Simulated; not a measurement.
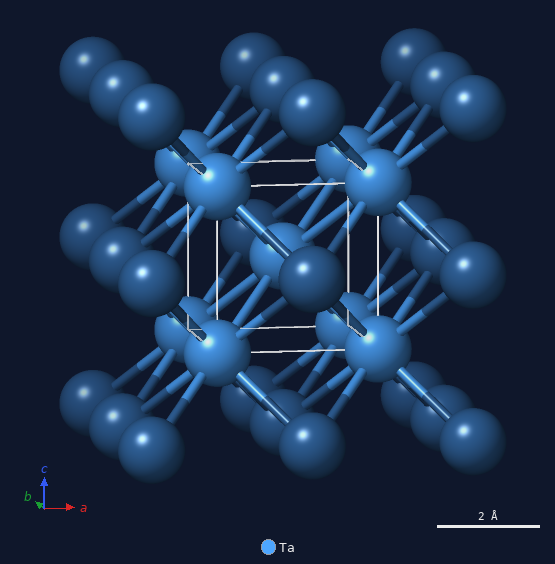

We look at a ball-and-stick model of the crystal slightly off an axis. Lines trace the edges of the conventional unit cell. Every bond is drawn to its end, so some atoms lie outside the box, in fainter colours.

Size of the cell: a = 3.203 Å, b = 3.203 Å, c = 3.303 Å, α = 90.00°, β = 90.00°, γ = 90.00°.

How many atoms make up the cell?

Answer. 2 (tantalum), counting shared atoms by their share.

Lattice type?

Answer. Body-centred tetragonal.

Give the space group.

Answer. I4/mmm (No. 139), with Ta on 2a.

What lies around Ta?

Answer. Eight Ta in a cubic arrangement at about 2.8 Å. Not all metal-metal contacts are counted.

How far does the bonding extend?

Answer. The bonds build a three-dimensional framework.

The cell started as a structure as deposited in the Crystallography Open Database. The cell was then strained or its atoms displaced on purpose. The program was used for an electronic-structure calculation on it.

At this level of theory the cell isn't at rest (compressed, at 10 GPa), so its distances can differ from those at equilibrium, the more so the softer the solid.

Timing: the PBEsol single point behind this took 11 s (wall time) on one thread (processor not recorded). The program was a development build.
